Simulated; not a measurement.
# GaAgS2 (Cc): further runs

One crystal, GaAgS2, is run at these levels: PBE+D4+U, r2SCAN+U; tasks: electric field gradients, electrostatic potential.

Program: an electronic-structure code. These are calculated values, not measurements. Logs are shortened: lines on timing, memory, paths and dates and some standing lists are left out, and cuts for length are marked.

## Step 1: Starting point

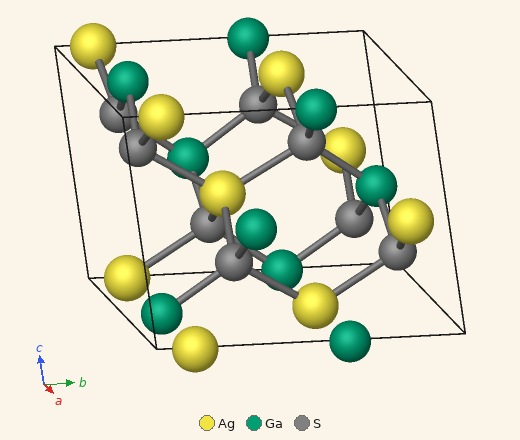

The structure, seen slightly off an axis (silver yellow, gallium teal, sulfur grey).

The cell comes from a database or a generator and needn't be the stable form of this composition.

## Step 2: Electric field gradients, PBE+D4+U

File input.yaml:

```yaml
crystal:
  lattice:
    - [4.0664465683, -4.0671056232, 0.0]
    - [4.0664465683, 4.0671056232, 0.0]
    - [-4.0592258432, 0.0, 5.1972312823]
  atoms:
    - { symbol: Ag, position: [0.11816597, 0.87225144, 0.50603869] }
    - { symbol: Ag, position: [0.87225144, 0.11816597, 0.00603869] }
    - { symbol: Ga, position: [0.61873431, 0.36927671, 0.50626665] }
    - { symbol: Ga, position: [0.36927671, 0.61873431, 0.00626665] }
    - { symbol: S, position: [0.70397997, 0.99457452, 0.25485519] }
    - { symbol: S, position: [0.49608025, 0.28293683, 0.75783846] }
    - { symbol: S, position: [0.99457452, 0.70397997, 0.75485519] }
    - { symbol: S, position: [0.28293683, 0.49608025, 0.25783846] }
hamiltonian:
  xc: pbe
  pseudopotentials: { kind: paw }
  dispersion: d4
  hubbard:
    sites: [{ species: Ag, l: d, u_eff: 8.0 }]
    projectors: all-electron-ortho-atomic
kpoints:
  mp_grid: { grid: [5, 5, 5] }
scf:
  occupations: { method: fermi_dirac, width: 0.025 }
output:
  forces: true
  stress: true
  eigenvalues: true
  efg: {}
```

Potentials or basis: built-in PAW.

On the command line:

```console
dft run input.yaml --threads 4 --pin off --max-ram 10240MiB --backend cpu --events-out ev --progress --plain --runs-dir out
```

The program printed:

```text
Warning: RAYON_NUM_THREADS=4 ignored (pool sized by the plan → 4); use --threads N
Ag: projections on atomic orbitals take those of the free atom [Ar 3d10] 4s2 4p6 4d10 5s1, of charge +0.00 (hamiltonian.pseudopotentials.projection_atoms); the dataset's partial waves leave at most 1.2e-5 of an orbital's norm unspanned inside its sphere
Ga: projections on atomic orbitals take those of the free atom [Ar] 3d10 4s2 4p1, of charge +0.00 (hamiltonian.pseudopotentials.projection_atoms); the dataset's partial waves leave at most 1.1e-6 of an orbital's norm unspanned inside its sphere
S: projections on atomic orbitals take those of the free atom [Ne] 3s2 3p4, of charge +0.00 (hamiltonian.pseudopotentials.projection_atoms); the dataset's partial waves leave at most 1.6e-7 of an orbital's norm unspanned inside its sphere
Ag: output.efg is read without spin–orbit coupling, which moves field gradients at and beside such atoms by some per cent and up to a factor of two; PAW files take it under magnetization.noncollinear and magnetization.spin_orbit
Engine: dft, x86_64-unknown-linux-gnu
Pseudopotentials: kind: paw
Pseudopotential: Ag, paw, valence charge 19, recommended cutoff 420 eV (normal), Ag.paw
Pseudopotential: Ga, paw, valence charge 13, recommended cutoff 420 eV (normal), Ga.paw
Pseudopotential: S, paw, valence charge 6, recommended cutoff 420 eV (normal), S.paw
Functional definition: PBE
  parameter kappa = 0.804
  parameter beta = 0.06672455060314922
  exchange = pbe_x(kappa = kappa, mu = beta*pi^2/3)
  correlation = pbe_c(beta = beta)
Crystal: 8 atoms, lattice volume = 171.911 Å³
Basis set: ecut = 420 eV, 3337 PW (Γ), exchange–correlation on 80×80×90 points (8 copies of the dense FFT grid, shifted against one another)
Bands: 53, of which v1, the nominal top of the filled ones, is band 44 counted from 1 (43 counted from 0)
Symmetry: 2 space group operations
Space group: Cc (ITA 9), of the structure as read, at distance tolerance 5.6e-5 Å
k-points: 39 of 125 (time reversal used)
Non-local potential: Ag, projectors of the file, l = 0: 3, l = 1: 2, l = 2: 2, l = 3: 1
Non-local potential: Ga, projectors of the file, l = 0: 2, l = 1: 2, l = 2: 3, l = 3: 1
Non-local potential: S, projectors of the file, l = 0: 2, l = 1: 2, l = 2: 2
PAW form: soft (Blöchl's): semilocal exchange-correlation on the pseudo side does not see the compensation charge
PAW one-centre angular grid: Ag, 590 points (default); XC on 64 Gauss nodes
PAW one-centre angular grid: Ga, 590 points (default); XC on 64 Gauss nodes
PAW one-centre angular grid: S, 110 points (default); XC on 64 Gauss nodes
Initial density: superposition of atomic densities (chi_scale 0.1, normalization cell, long waves of neutral atoms under a Hubbard term (reshape's long-wave potential 0.00 eV rms, cloud 2.50 Å wide))
Initial wavefunctions: pseudopotential atomic-orbital guess
Functional: x = pbe(κ = 0.804, μ = 0.2195149727645171), c = pbe(β = 0.06672455060314922)
iter 1 solved again at ethr=1.64e-3 eV; its pass at ethr=3.10e-3 eV (dr2=1.44e0 eV) is discarded
SCF iter   1: F=—  HF=-26362.173176 eV  |F-HF|=—  |Δ(HF+E_count)|=         —  Δρ=3.57e-2  dr2=1.45e0  ethr=1.64e-3  ⟨swp⟩=1.0  Hψ=9373  notcnv=0
preconditioner: auto → Resta (q_TF=auto, 2.440 Å⁻¹)  ε∞=4.3  [insulator: Δε(μ)=1.802 eV  Ē_g=13.176 eV  σ=0.025 eV  W_gap=1.00  n_scr=36 (ndim 8)  ℏωp=24.0 eV  f_vac=0.002  D(μ)=0.00/eV (n_scr^D=0)  ε∞_Penn≈4.3]
SCF iter   2: F=—  HF=-26361.882288 eV  |F-HF|=—  |Δ(HF+E_count)|=   2.91e-1  Δρ=1.82e-2  dr2=3.85e-1  ethr=1.64e-3  ⟨swp⟩=3.1  Hψ=3278  notcnv=0
SCF iter   3: F=—  HF=-26361.833971 eV  |F-HF|=—  |Δ(HF+E_count)|=   4.83e-2  Δρ=4.37e-3  dr2=3.36e-2  ethr=4.37e-4  ⟨swp⟩=2.0  Hψ=2580  notcnv=0  defer=150
SCF iter   4: F=—  HF=-26361.835755 eV  |F-HF|=—  |Δ(HF+E_count)|=   1.78e-3  Δρ=1.60e-3  dr2=3.90e-3  ethr=3.81e-5  ⟨swp⟩=2.0  Hψ=3522  notcnv=0  defer=150
SCF iter   5: F=—  HF=-26361.838563 eV  |F-HF|=—  |Δ(HF+E_count)|=   2.81e-3  Δρ=5.77e-4  dr2=7.02e-4  ethr=4.43e-6  ⟨swp⟩=2.0  Hψ=3522  notcnv=0  defer=150
SCF iter   6: F=—  HF=-26361.838996 eV  |F-HF|=—  |Δ(HF+E_count)|=   4.33e-4  Δρ=2.94e-4  dr2=1.20e-4  ethr=7.97e-7  ⟨swp⟩=2.0  Hψ=3346  notcnv=0  defer=150
SCF iter   7: F=—  HF=-26361.839151 eV  |F-HF|=—  |Δ(HF+E_count)|=   1.55e-4  Δρ=6.68e-5  dr2=6.83e-6  ethr=1.37e-7  ⟨swp⟩=2.0  Hψ=3321  notcnv=0  defer=150
SCF iter   8: F=—  HF=-26361.839265 eV  |F-HF|=—  |Δ(HF+E_count)|=   1.13e-4  Δρ=9.66e-6  dr2=1.59e-7  ethr=7.76e-9  ⟨swp⟩=2.0  Hψ=2931  notcnv=0  defer=150
SCF iter   9: F=-26361.839265 eV  HF=-26361.839265 eV  |F-HF|=1.96e-8  |Δ(HF+E_count)|=   5.15e-7  Δρ=2.33e-6  dr2=1.00e-8  ethr=1.14e-10  ⟨swp⟩=9.2  Hψ=9153  notcnv=0
SCF 1 converged in 9 iterations: F = -26361.839265 eV  dr2 = 1.00e-8
SCF converged after 9 iterations
Free energy (F): -26361.839265 eV
Harris-Foulkes:  -26361.839265 eV  (|F-HF|=1.96e-8)
Internal energy: -26361.839265 eV  (E = F + TS)
E sigma→0 (E₀):  -26361.839265 eV
Fermi energy:    7.532390 eV
--- Per-component energies (eV) ---
  E_band       = -966.249729
  E_kinetic    = 1719.014642
  E_local      = -11343.743960  (includes V_loc(G=0)·N_el)
  E_nonlocal   = 1133.255568
  E_hartree    = 5109.575072
  E_xc         = -894.066492
  E_vxc        = -932.623724  (∫ρ·V_xc dr)
  E_hubbard    = 0.492625  (on-site DFT+U / exact-exchange correction)
  E_vhub       = -78.518752  (the Hubbard potential's part of the band-sum identity)
  E_paw        = -14193.980833  (= ΣΔE_a)
  E_vpaw       = -1682.783961  (= ΣTr[D̂ρ^β])
  E_aug_tail   = 0.000391  (compensation charges beyond the density's cutoff)
  E_ewald      = -7889.371626
  E_disp       = -3.014652  (pairwise vdW)
  E_smearing   = -0.000000  (= −TS)
  E_closure    = -0.000000  (closes the sum)
  Σ components = -26361.839265   (vs F -26361.839265, Δ=0.00e0)
--- Forces (eV/Å), atoms counted from 1 ---
  atom   1  Ag    -0.00609924    -0.00393007     0.00431265
  atom   2  Ag    -0.00609924     0.00393007     0.00431265
  atom   3  Ga     0.00198605     0.00255569     0.00198044
  atom   4  Ga     0.00198605    -0.00255569     0.00198044
  atom   5  S     -0.09837984     0.10003708    -0.00188732
  atom   6  S      0.10249195     0.10714740    -0.00440578
  atom   7  S     -0.09837984    -0.10003708    -0.00188732
  atom   8  S      0.10249195    -0.10714740    -0.00440578
  max |Σ_I F_I| component: 2.17e-6 eV/Å
--- Stress (GPa, compression-positive) ---
        0.614907       0.000000       0.028919
        0.000000       0.634707       0.000000
        0.028919       0.000000       0.304424
  P = ⅓ Tr σ = 0.5180 GPa (5.180 kbar)
--- PAW observables at the nuclei: V_zz in 10²¹ V/m², potentials from the cell's mean, atoms counted from 1 ---
  atom   1  Ag V_zz =    +5.177330   η = 0.0168   by run symmetry: allowed
            electrostatic potential = -7474.975496 V   contact ρ = none
  atom   2  Ag V_zz =    +5.177330   η = 0.0168   by run symmetry: allowed
            electrostatic potential = -7474.975496 V   contact ρ = none
  atom   3  Ga V_zz =    -0.086393   η = 0.4189   by run symmetry: allowed
            electrostatic potential = -4129.784230 V   contact ρ = none
  atom   4  Ga V_zz =    -0.086393   η = 0.4189   by run symmetry: allowed
            electrostatic potential = -4129.784230 V   contact ρ = none
  atom   5  S  V_zz =    -8.744585   η = 0.8505   by run symmetry: allowed
            electrostatic potential = -1633.491253 V   contact ρ = none
  atom   6  S  V_zz =    -8.636384   η = 0.8739   by run symmetry: allowed
            electrostatic potential = -1633.487416 V   contact ρ = none
  atom   7  S  V_zz =    -8.744585   η = 0.8505   by run symmetry: allowed
            electrostatic potential = -1633.491253 V   contact ρ = none
  atom   8  S  V_zz =    -8.636384   η = 0.8739   by run symmetry: allowed
            electrostatic potential = -1633.487416 V   contact ρ = none
--- Band table (eV; the first three rows and the last of 39) ---
  k-point 0: bands = ["-82.5949", "-82.5949", "-46.1536", "-46.1520", "-46.1189", "-46.1187", "-46.1181", "-46.1178", "-7.7950", "-7.7889", "-7.7889", "-7.5974", "-7.5795", "-7.5795", "-7.5133", "-7.5048", "-7.4974", "-7.4839", "-6.5687", "-4.9507", "-4.9503", "-4.9142", "-0.4238", "0.3444", "0.4713", "0.4721", "0.4734", "0.7472", "0.7877", "0.8998", "0.9196", "0.9234", "0.9338", "2.0971", "3.1889", "3.1897", "3.8061", "4.0681", "4.4584", "4.9863", "4.9878", "6.4482", "6.4499", "6.7143", "8.3493", "10.0568", "10.7136", "11.9194", "12.2049", "12.2066", "12.8483", "12.8963", "12.9161"]
  k-point 1: bands = ["-82.5949", "-82.5949", "-46.1534", "-46.1521", "-46.1190", "-46.1188", "-46.1180", "-46.1178", "-7.7906", "-7.7906", "-7.7826", "-7.6285", "-7.5764", "-7.5764", "-7.5151", "-7.5023", "-7.4998", "-7.4835", "-6.4273", "-5.1099", "-4.9568", "-4.9566", "-0.3641", "0.3515", "0.4846", "0.4850", "0.5689", "0.6266", "0.7922", "0.8590", "0.8597", "0.9386", "0.9637", "2.0304", "3.3326", "3.3333", "3.8380", "4.0028", "4.8269", "5.1635", "5.1654", "6.0026", "6.1974", "6.1993", "9.2339", "10.3329", "10.7956", "11.2203", "11.4712", "11.4746", "12.3225", "13.1884", "13.3107"]
  k-point 2: bands = ["-82.5949", "-82.5949", "-46.1530", "-46.1525", "-46.1190", "-46.1189", "-46.1178", "-46.1178", "-7.7932", "-7.7932", "-7.7465", "-7.6907", "-7.5713", "-7.5713", "-7.5146", "-7.5098", "-7.4919", "-7.4858", "-6.0566", "-5.5648", "-4.9669", "-4.9668", "-0.1605", "0.1594", "0.4823", "0.5480", "0.5483", "0.6219", "0.7141", "0.7143", "0.8038", "0.8939", "1.4012", "1.8134", "3.6612", "3.6615", "3.8495", "4.1282", "5.1687", "5.2873", "5.2903", "5.3384", "5.9106", "5.9119", "10.1956", "10.4977", "10.6022", "10.6024", "10.9296", "11.0616", "11.9761", "12.6469", "14.1600"]
  k-point 38: bands = ["-82.5950", "-82.5949", "-46.1529", "-46.1527", "-46.1186", "-46.1185", "-46.1182", "-46.1181", "-7.7964", "-7.7957", "-7.7219", "-7.7024", "-7.5893", "-7.5866", "-7.5040", "-7.5027", "-7.4938", "-7.4919", "-5.8243", "-5.6891", "-5.0194", "-4.9967", "0.1392", "0.1588", "0.4350", "0.4391", "0.5867", "0.5916", "0.7642", "0.7871", "0.8312", "0.8715", "1.1884", "1.5768", "2.9794", "2.9999", "4.1673", "4.3262", "5.0162", "5.2652", "5.7819", "5.8891", "6.0947", "6.2482", "9.6139", "9.8781", "11.2679", "11.3354", "12.1901", "12.3848", "13.1774", "13.2114", "13.4909"]
Occupation matrices written to <dir>
```

Wall time 20 s (4 threads of AMD EPYC 7R43 (Zen 3), shared host); peak memory 0.85 GiB.

What came out:

| Property | Result |
| --- | --- |
| Free energy | -26361.8393 eV |
| Pressure | 0.5 GPa |
| Largest force | 0.148 eV/Å |
| Band gap on the k mesh | 1.64 eV, direct |

Forces in eV/Å, atoms in the order of the input:
```
Ag  -0.006 -0.004  0.004
Ag  -0.006  0.004  0.004
Ga   0.002  0.003  0.002
Ga   0.002 -0.003  0.002
S   -0.098  0.100 -0.002
S    0.102  0.107 -0.004
S   -0.098 -0.100 -0.002
S    0.102 -0.107 -0.004
```

Levels at points of the mesh, in eV from the valence-band top:
```csv
k point,band 42,band 43,band 44,band 45,band 46,band 47
"(0.00, 0.00, 0.00)",-0.27,-0.26,0.00,1.64,3.34,4.00
```

Eigenvalues of the final occupation matrices:
| site | spin | trace | eigenvalues |
| --- | --- | --- | --- |
| site 1 | 1 | 4.97 | 0.99 0.99 0.99 1.00 1.00 |
| site 2 | 1 | 4.97 | 0.99 0.99 0.99 1.00 1.00 |

Caveat: odd divisions of the mesh miss points on the zone boundary, where band edges often lie, so the gap on the mesh can be too wide.

## Step 3: Electric field gradients, PBE+D4+U

File input.yaml:

```yaml
crystal:
  lattice:
    - [4.0664465683, -4.0671056232, 0.0]
    - [4.0664465683, 4.0671056232, 0.0]
    - [-4.0592258432, 0.0, 5.1972312823]
  atoms:
    - { symbol: Ag, position_ang: [1.97335415, 3.066945255, 2.63000011] }
    - { symbol: Ag, position_ang: [4.002967072, -3.066945255, 0.031384469] }
    - { symbol: Ga, position_ang: [1.962643352, -1.014570408, 2.631184871] }
    - { symbol: Ga, position_ang: [3.992256274, 1.014570408, 0.032569229] }
    - { symbol: S, position_ang: [5.872566303, 1.181878728, 1.324541366] }
    - { symbol: S, position_ang: [0.09159387, -0.866876802, 3.938661751] }
    - { symbol: S, position_ang: [3.842953382, -1.181878728, 3.923157007] }
    - { symbol: S, position_ang: [2.121206791, 0.866876802, 1.34004611] }
hamiltonian:
  xc: pbe
  pseudopotentials: { kind: paw }
  dispersion: d4
  hubbard:
    sites: [{ species: Ag, l: d, u_eff: 8.0 }]
    projectors: all-electron-ortho-atomic
kpoints:
  mp_grid: { grid: [5, 5, 5] }
scf:
  occupations: { method: fermi_dirac, width: 0.025 }
output:
  forces: true
  stress: true
  eigenvalues: true
  efg: {}
```

Potentials or basis: built-in PAW.

On the command line:

```console
dft run input.yaml --threads 4 --pin off --max-ram 10240MiB --backend cpu --events-out ev --progress --plain --runs-dir out
```

The program printed:

```text
Warning: RAYON_NUM_THREADS=4 ignored (pool sized by the plan → 4); use --threads N
Ag: projections on atomic orbitals take those of the free atom [Ar 3d10] 4s2 4p6 4d10 5s1, of charge +0.00 (hamiltonian.pseudopotentials.projection_atoms); the dataset's partial waves leave at most 1.2e-5 of an orbital's norm unspanned inside its sphere
Ga: projections on atomic orbitals take those of the free atom [Ar] 3d10 4s2 4p1, of charge +0.00 (hamiltonian.pseudopotentials.projection_atoms); the dataset's partial waves leave at most 1.1e-6 of an orbital's norm unspanned inside its sphere
S: projections on atomic orbitals take those of the free atom [Ne] 3s2 3p4, of charge +0.00 (hamiltonian.pseudopotentials.projection_atoms); the dataset's partial waves leave at most 1.6e-7 of an orbital's norm unspanned inside its sphere
Ag: output.efg is read without spin–orbit coupling, which moves field gradients at and beside such atoms by some per cent and up to a factor of two; PAW files take it under magnetization.noncollinear and magnetization.spin_orbit
[... 10 set-up lines as earlier in the session ...]
Crystal: 8 atoms, lattice volume = 171.911 Å³
Basis set: ecut = 420 eV, 3337 PW (Γ), exchange–correlation on 80×80×90 points (8 copies of the dense FFT grid, shifted against one another)
Bands: 53, of which v1, the nominal top of the filled ones, is band 44 counted from 1 (43 counted from 0)
[... 63 lines left out ...]
        0.028919       0.000000       0.304424
  P = ⅓ Tr σ = 0.5180 GPa (5.180 kbar)
--- PAW observables at the nuclei: V_zz in 10²¹ V/m², potentials from the cell's mean, atoms counted from 1 ---
  atom   1  Ag V_zz =    +5.177330   η = 0.0168   by run symmetry: allowed
            electrostatic potential = -7474.975495 V   contact ρ = none
  atom   2  Ag V_zz =    +5.177330   η = 0.0168   by run symmetry: allowed
            electrostatic potential = -7474.975495 V   contact ρ = none
  atom   3  Ga V_zz =    -0.086393   η = 0.4189   by run symmetry: allowed
            electrostatic potential = -4129.784230 V   contact ρ = none
  atom   4  Ga V_zz =    -0.086393   η = 0.4189   by run symmetry: allowed
            electrostatic potential = -4129.784230 V   contact ρ = none
  atom   5  S  V_zz =    -8.744585   η = 0.8505   by run symmetry: allowed
            electrostatic potential = -1633.491253 V   contact ρ = none
  atom   6  S  V_zz =    -8.636384   η = 0.8739   by run symmetry: allowed
            electrostatic potential = -1633.487416 V   contact ρ = none
  atom   7  S  V_zz =    -8.744585   η = 0.8505   by run symmetry: allowed
            electrostatic potential = -1633.491253 V   contact ρ = none
  atom   8  S  V_zz =    -8.636384   η = 0.8739   by run symmetry: allowed
            electrostatic potential = -1633.487416 V   contact ρ = none
--- Band table (eV; the first three rows and the last of 39) ---
  k-point 0: bands = ["-82.5949", "-82.5949", "-46.1536", "-46.1520", "-46.1189", "-46.1187", "-46.1181", "-46.1178", "-7.7950", "-7.7889", "-7.7889", "-7.5974", "-7.5795", "-7.5795", "-7.5133", "-7.5048", "-7.4974", "-7.4839", "-6.5687", "-4.9507", "-4.9503", "-4.9142", "-0.4238", "0.3444", "0.4713", "0.4721", "0.4734", "0.7472", "0.7877", "0.8998", "0.9196", "0.9234", "0.9338", "2.0971", "3.1889", "3.1897", "3.8061", "4.0681", "4.4584", "4.9863", "4.9878", "6.4482", "6.4499", "6.7143", "8.3493", "10.0568", "10.7136", "11.9194", "12.2049", "12.2066", "12.8483", "12.8963", "12.9161"]
  k-point 1: bands = ["-82.5949", "-82.5949", "-46.1534", "-46.1521", "-46.1190", "-46.1188", "-46.1180", "-46.1178", "-7.7906", "-7.7906", "-7.7826", "-7.6285", "-7.5764", "-7.5764", "-7.5151", "-7.5023", "-7.4998", "-7.4835", "-6.4273", "-5.1099", "-4.9568", "-4.9566", "-0.3641", "0.3515", "0.4846", "0.4850", "0.5689", "0.6266", "0.7922", "0.8590", "0.8597", "0.9386", "0.9637", "2.0304", "3.3326", "3.3333", "3.8380", "4.0028", "4.8269", "5.1635", "5.1654", "6.0026", "6.1974", "6.1993", "9.2339", "10.3329", "10.7956", "11.2203", "11.4712", "11.4746", "12.3225", "13.1884", "13.3107"]
  k-point 2: bands = ["-82.5949", "-82.5949", "-46.1530", "-46.1525", "-46.1190", "-46.1189", "-46.1178", "-46.1178", "-7.7932", "-7.7932", "-7.7465", "-7.6907", "-7.5713", "-7.5713", "-7.5146", "-7.5098", "-7.4919", "-7.4858", "-6.0566", "-5.5648", "-4.9669", "-4.9668", "-0.1605", "0.1594", "0.4823", "0.5480", "0.5483", "0.6219", "0.7141", "0.7143", "0.8038", "0.8939", "1.4012", "1.8134", "3.6612", "3.6615", "3.8495", "4.1282", "5.1687", "5.2873", "5.2903", "5.3384", "5.9106", "5.9119", "10.1956", "10.4977", "10.6022", "10.6024", "10.9296", "11.0616", "11.9761", "12.6469", "14.1600"]
  k-point 38: bands = ["-82.5949", "-82.5949", "-46.1529", "-46.1527", "-46.1186", "-46.1185", "-46.1182", "-46.1181", "-7.7964", "-7.7957", "-7.7219", "-7.7024", "-7.5893", "-7.5866", "-7.5040", "-7.5027", "-7.4938", "-7.4919", "-5.8243", "-5.6891", "-5.0194", "-4.9967", "0.1392", "0.1588", "0.4350", "0.4391", "0.5867", "0.5916", "0.7642", "0.7871", "0.8312", "0.8715", "1.1884", "1.5768", "2.9794", "2.9999", "4.1673", "4.3262", "5.0162", "5.2652", "5.7819", "5.8891", "6.0947", "6.2482", "9.6139", "9.8781", "11.2679", "11.3354", "12.1901", "12.3848", "13.1774", "13.2114", "13.4909"]
Occupation matrices written to <dir>
```

Wall time 21 s (4 threads of AMD EPYC 7R43 (Zen 3), shared host); peak memory 0.82 GiB.

Results:

```
Free energy            : -26361.8393 eV
Pressure               : 0.5 GPa
Largest force          : 0.148 eV/Å
Band gap on the k mesh : 1.64 eV, direct
```

Forces in eV/Å, atoms in the order of the input:
```
Ag  -0.006 -0.004  0.004
Ag  -0.006  0.004  0.004
Ga   0.002  0.003  0.002
Ga   0.002 -0.003  0.002
S   -0.098  0.100 -0.002
S    0.102  0.107 -0.004
S   -0.098 -0.100 -0.002
S    0.102 -0.107 -0.004
```

Eigenvalues of the final occupation matrices:
```tsv
site	spin	trace	eigenvalues
site 1	1	4.97	0.99 0.99 0.99 1.00 1.00
site 2	1	4.97	0.99 0.99 0.99 1.00 1.00
```

Caveat: odd divisions of the mesh miss points on the zone boundary, where band edges often lie, so the gap on the mesh can be too wide.

(Part 1 of 2 ends here.)
